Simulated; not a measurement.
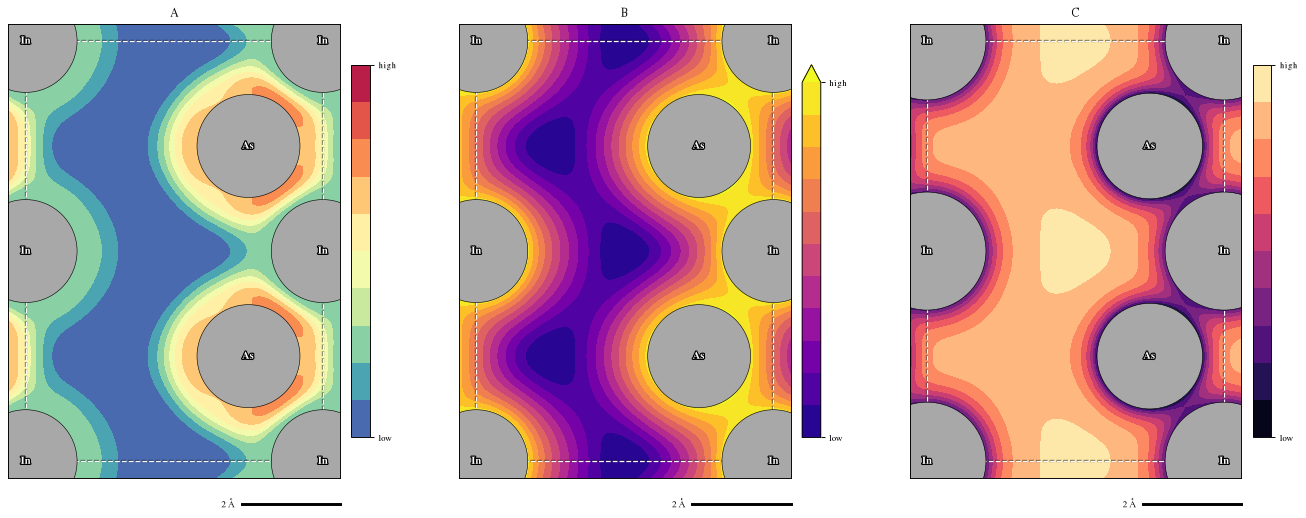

InAs: 3 fields on the (101) plane of the conventional cell, with unlabelled colour scales. Grey discs cover the atomic cores.

Space group F-43m; computed pressure about 4 GPa in this cell.

Level of theory: DFT, PBE, PAW with the program's default frozen-core files, scalar-relativistic.

**Match the panels to the quantities (electron localisation function, electrostatic potential energy of an electron and valence pseudo-density).**

Panel A: electron localisation function. Panel B: valence pseudo-density. Panel C: electrostatic potential energy of an electron (low next to the atoms, rising into the space between them). From the grid: In–As (2.62 Å): ρ at the midpoint is about 0.42 e/Å³; the ELF peaks at about 0.75 between the atoms.

Timing: the run behind this (2 atoms in its input) took 28 s of wall time on one thread of Arm Neoverse V1, with a peak memory of 0.41 GiB. The host was shared, and the program was a development build.
